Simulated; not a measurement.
**HfO$_{2}$: geometry relaxation (part 1 of 4)**

The run: geometry relaxation of HfO$_{2}$ (slab, 9 atoms in the cell). Method and program: DFT, PBEsol, plane waves, PAW, no spin polarisation.

The structure derives from an entry of the Crystallography Open Database. Some settings of this run were made unusual or wrong on purpose. The input holds or restrains some coordinates. Figures and captions count atoms from 1; the log counts them from 0 in places.

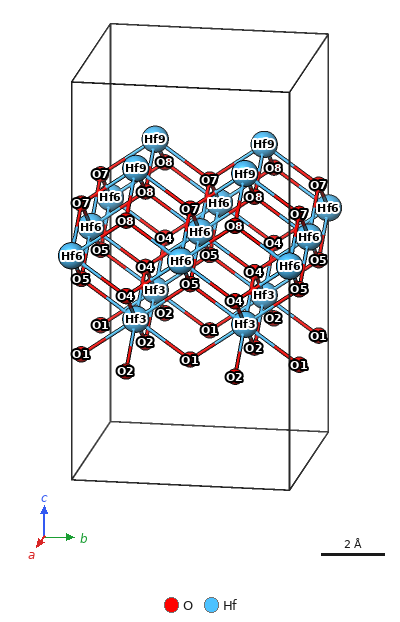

The input geometry (ball-and-stick view of the 2 × 2 repeat of the cell, with the vacuum cut short, seen slightly off an axis; atoms are numbered from 1 in the order of the input). An atom can appear more than once, as a periodic image. Near neighbours in the periodic cell (some may lie outside the picture): O has 2 Hf at 2.18 Å; Hf has 8 O at 2.18 Å; O has 4 Hf at 2.18 Å; Hf has 4 O at 2.18 Å.

Outcome

```csv
quantity,value
outcome,converged under the restraints of the input
electrons treated,114
free energy,−50167.2750 eV
Fermi energy,0.825 eV
gap on the k-point mesh,none (metallic)
final volume,296.45 Å³
"largest force (length of the vector) at the end, held atoms and coordinates included",8.754 eV/Å
hardware,"2 threads of Intel Xeon @ 2.50GHz (Skylake/Cascade Lake), 192 GiB of memory available, shared host"
wall time,16 s (CPU time 28 s)
peak memory,0.46 GiB
```

What went wrong

A setting was made wrong on purpose: one k-point for a small cell (`kpoints.mp_grid.grid`). One point cannot sample the zone of a small cell. The program still converged; that alone doesn't make its numbers results for the intended system.

Input
```yaml
crystal:
  lattice:
    - [3.5665804225, 0.0, 0.0]
    - [0.0, 3.5665804225, 0.0]
    - [0.0, 0.0, 23.3048830059]
  atoms:
    - { symbol: O, position: [0.5, 0.0, 0.36473043] }
    - { symbol: O, position: [0.0, 0.5, 0.36473043] }
    - { symbol: Hf, position: [0.5, 0.5, 0.418838258] }
    - { symbol: O, position: [0.0, 0.5, 0.472946086] }
    - { symbol: O, position: [0.5, 0.0, 0.472946086] }
    - { symbol: Hf, position: [0.0, 0.0, 0.527053914] }
    - { symbol: O, position: [0.5, 0.0, 0.581161742] }
    - { symbol: O, position: [0.0, 0.5, 0.581161742] }
    - { symbol: Hf, position: [0.5, 0.5, 0.63526957] }
basis:
  ecutwfc: 420
kpoints:
  mp_grid: { grid: [1, 1, 1] }
hamiltonian:
  xc: pbesol
scf:
  occupations: { method: gaussian, width: 0.05 }
  max_iter: 50
output:
  forces: true
  eigenvalues: true
relax:
  adjacent_minimum: "off"
  f_tol: 0.03
  max_steps: 70
  constraints: [{ sites: [0, 1, 2, 3, 4] }]
efield:
  axis: 3
  dipole_correction: true
  ramp_width: 0.04
```

Run as:
```bash
dft run input.yaml --threads 2 --pin off --max-ram 5120MiB --backend cpu --events-out ev --progress --plain --runs-dir out
```

Output
```
The last accepted step is kept in [file] (removed where the run ends without a failure and the disk answers)
Engine: dft, x86_64-unknown-linux-gnu
Pseudopotentials: kind: paw
Pseudopotential: O, paw, valence charge 6, recommended cutoff 420 eV (normal), O.paw
Pseudopotential: Hf, paw, valence charge 26, recommended cutoff 420 eV (normal), Hf.paw
Functional definition: PBEsol
  exchange = pbesol_x
  correlation = pbesol_c
Crystal: 9 atoms, lattice volume = 296.450 Å³
Basis set: ecut = 420 eV, 5801 PW (Γ), exchange–correlation on 48×48×320 points (8 copies of the dense FFT grid, shifted against one another)
Bands: 69, of which v1, the nominal top of the filled ones, is band 57 counted from 1 (56 counted from 0)
Symmetry: 8 space group operations
Space group: P4mm (ITA 99), of the structure as read, at distance tolerance 6.7e-5 Å
k-points: 1
Non-local potential: O, projectors of the file, l = 0: 2, l = 1: 2, l = 2: 1
Non-local potential: Hf, projectors of the file, l = 0: 3, l = 1: 2, l = 2: 2, l = 3: 3
PAW form: soft (Blöchl's): semilocal exchange-correlation on the pseudo side does not see the compensation charge
PAW frozen core: O, regenerated for the run's functional, and the local potential with it (the file was generated under x = pbe(κ = 0.804, μ = 0.2195149727645171), c = pbe(β = 0.06672455060314922))
PAW frozen core: Hf, regenerated for the run's functional, and the local potential with it (the file was generated under x = pbe(κ = 0.804, μ = 0.2195149727645171), c = pbe(β = 0.06672455060314922))
PAW one-centre angular grid: O, 110 points (default); XC on 64 Gauss nodes
PAW one-centre angular grid: Hf, 590 points (default); XC on 64 Gauss nodes
Initial density: superposition of atomic densities (neutral atoms: chi_scale 0, normalization atom), corrected by the library's trained network
Initial wavefunctions: pseudopotential atomic-orbital guess
Functional: x = pbesol(κ = 0.804, μ = 0.12345679012345678), c = pbesol(β = 0.046)
```
